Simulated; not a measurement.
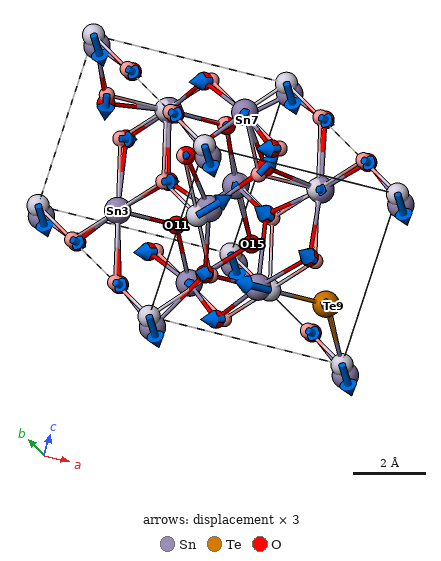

A relaxation of a defect cell of composition Sn8TeO15. The starting structure is drawn faded, the final one solid; blue arrows show the displacements, magnified 3 times.

A ball-and-stick model of the cell of the calculation, seen from a free direction.

The calculation used DFT PBE, scalar-relativistic, plane waves, PAW. (plane-wave cutoff 420 eV; k-point mesh 3 × 3 × 3; occupations gaussian; smearing width 0.02 eV; no spin polarisation; atoms relaxed in a fixed cell; force threshold 0.03 eV/Å; at most 40 steps)

Atoms of which element are displaced furthest, and by how much?

Answer. Tin: up to 0.42 Å, against 0.28 Å for oxygen.

Describe the change and its energy.

Answer. Over 7 geometry steps the energy falls by 9.517 eV per cell of the calculation. Largest force component: 15 eV/Å at the start, 0.0098 eV/Å at the end. The atom that moves furthest is a Sn atom (0.42 Å along −a). Largest moves by element: Sn 0.42 Å, O 0.28 Å, Te 0.10 Å. The cell stays as it was. Near-neighbour distances that change, for instance: Sn–Te 2.089 → 2.543 Å, Sn–Te 2.093 → 2.409 Å, O–Sn 2.093 → 1.863 Å, O–Sn 2.089 → 1.973 Å. Bond angles that change, for instance: Sn–O–Sn 101.6° → 131.1°, O–Sn–O 180.0° → 156.2°, O–Sn–O 101.6° → 119.4°.

Limits of the set-up: the periodic images lie only 6.8 Å apart, so the values are limited by the cell's size.

Run time: the PBE relaxation behind this (24 atoms in its input) took 65 s of wall time on 8 threads of Arm Neoverse V2, with a peak memory of 1.7 GiB. The command was `dft run input.yaml --threads 8 --pin off --max-ram 16384MiB --backend cpu --events-out ev --progress --plain --runs-dir out`. The host was shared, and the program was a development build.
